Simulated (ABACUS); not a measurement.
# A series of single points on SrO

System: SrO (Fm-3m, 2 atoms in the cell).
Method: Kohn-Sham DFT of a periodic cell, PBE, PseudoDojo NC SR 0.4.1 PBE standard, no spin polarisation (ABACUS 3.10.1).

The 7 runs differ only in the geometry, by an even scaling of the cell at fixed fractional positions. The structure derives from an entry of the Crystallography Open Database.

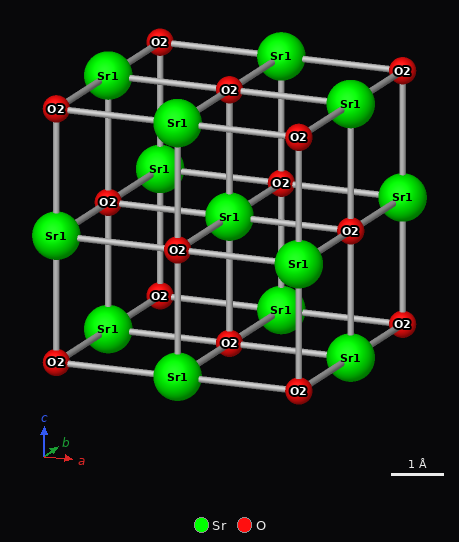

Figure 1. The structure of run 4 (ball-and-stick view of the cell 4 times as large as that of the calculation, set on its symmetry axes, seen slightly off an axis; atoms are numbered from 1 in the order of the input).

**The input of run 4**
```
INPUT_PARAMETERS
suffix              SrO
calculation         scf
basis_type          lcao
pseudo_dir          ./
orbital_dir         ./
symmetry            1
dft_functional      pbe
ecutwfc             100
pseudo_rcut         10
nspin               1
nbands              12
ks_solver           genelpa
smearing_method     fd
smearing_sigma      0.00367493
scf_thr             1e-07
scf_nmax            100
mixing_type         broyden
mixing_beta         0.7
cal_force           1
cal_stress          1
out_mul             1
```

**File STRU of run 4**
```
ATOMIC_SPECIES
Sr 87.6200 Sr.upf
O 15.9990 O.upf

NUMERICAL_ORBITAL
Sr_confined-atom_9au_3s2p2d.orb
O_confined-atom_6au_2s2p1d.orb

LATTICE_CONSTANT
1.8897261246

LATTICE_VECTORS
0.0000000000 2.5663000000 2.5663000000
2.5663000000 0.0000000000 2.5663000000
2.5663000000 2.5663000000 0.0000000000

ATOMIC_POSITIONS
Direct

Sr
0.0
1
0.5000000000 0.5000000000 0.5000000000 1 1 1

O
0.0
1
0.0000000000 0.0000000000 0.0000000000 1 1 1
```

**File KPT of run 4**
```
K_POINTS
0
Gamma
9 9 9 0 0 0
```

Command:
```bash
OMP_NUM_THREADS=1 mpirun -np 4 abacus > log
```

Run 2 differs from it as follows:
```diff
-0.0000000000 2.5663000000 2.5663000000
-2.5663000000 0.0000000000 2.5663000000
-2.5663000000 2.5663000000 0.0000000000
+0.0000000000 2.5316160185 2.5316160185
+2.5316160185 0.0000000000 2.5316160185
+2.5316160185 2.5316160185 0.0000000000
```

**Results, with one run withheld**

| run | volume per atom (Å³) | free energy per atom, from the lowest run given (meV) | pressure (GPa) | gap on the mesh (eV) |
| --- | --- | --- | --- | --- |
| 1 | 15.887 | 60.69 | 11.73 | 3.17 |
| 2 | 16.225 | ? | ? | ? |
| 3 | 16.563 | 22.36 | 6.63 | 3.20 |
| 4 | 16.901 | 10.70 | 4.46 | 3.22 |
| 5 | 17.239 | 3.37 | 2.51 | 3.23 |
| 6 | 17.577 | 0.00 | 0.73 | 3.24 |
| 7 | 17.915 | 0.17 | −0.85 | 3.24 |

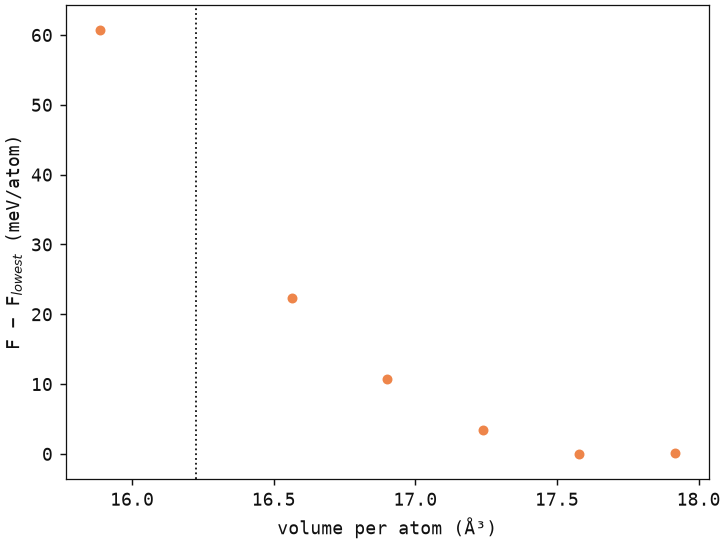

Figure 2. Free energy per atom of the runs given; the dotted line marks run 2.

Fit the runs given and predict run 2.

A cubic polynomial in V^(−2/3) (the Birch–Murnaghan form), fitted to the 6 runs given, misses them by at most 0.01 meV per atom. With x = V^(−2/3) − 0.15130 Å⁻², it reads F = 8.3163 + 4119.2 x + 4.9167e+05 x² + 4.462e+05 x³ (meV per atom). At run 2 it gives 38.85 meV per atom, and the run itself gives 38.85. The slope of the fit gives a pressure −dF/dV of 9.04 GPa there, and the run prints 9.04 GPa. The fit has its minimum at 17.727 Å³ per atom, where V d²F/dV² gives 84.5 GPa: the bulk modulus at this level, since symmetry fixes the shape and the positions. The gap on the mesh goes, without turning, from 3.17 eV in run 1 to 3.24 eV in run 7; run 2 has 3.19 eV. These are gaps of this functional on this mesh, which can miss the band edges; they aren't the measured gap.

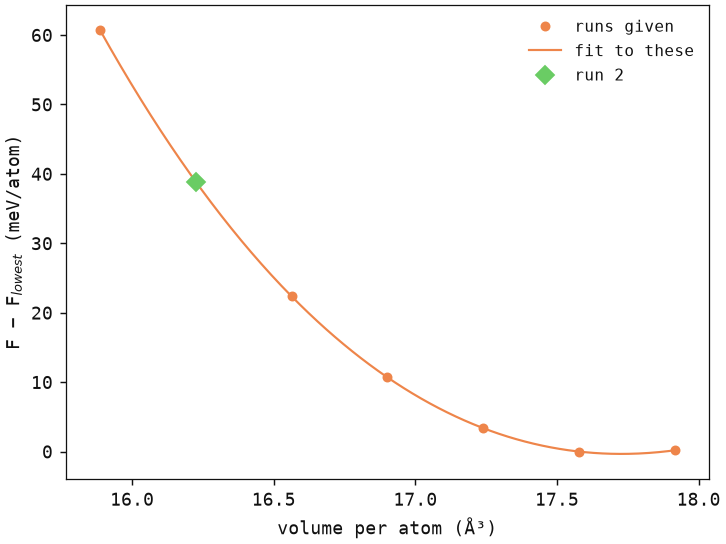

Figure 3. The fit and the withheld run.

**Some lines of the output (run 2)**
```
[...]
 E_Fermi        0.8409070735         11.4411276883
 E_Fermi        0.7650091699         10.4084837328
 E_Fermi        0.8062229032         10.9692253411
 E_Fermi        0.7625833136         10.3754782646
 E_Fermi        0.7638935968         10.3933055819
 E_Fermi        0.7641543797         10.3968537157
 E_Fermi        0.7641700698         10.3970671901
 E_Fermi        0.7641725133         10.3971004360
 E_KS(sigma->0) -101.7647762996      -1384.5808133693
 E_Fermi        0.7641725222         10.3971005568
 final etot is -1384.5808134 eV
 EFERMI = 10.397100557 eV
 TOTAL-PRESSURE: 90.420180 KBAR
 !FINAL_ETOT_IS -1384.5808133692808042 eV
```

Notes: Points of doubt noted for this run: home made orbitals.

Wall-clock times with 2 atoms in the input: PBE equation of state (6 runs), 5.5 to 6.5 s each; PBE single point, 6.1 s. They ran on 4 MPI ranks of AMD EPYC 9B14 (Zen 4). The times give a sense of scale, and aren't a controlled comparison. The hosts were shared, so the times are rough.
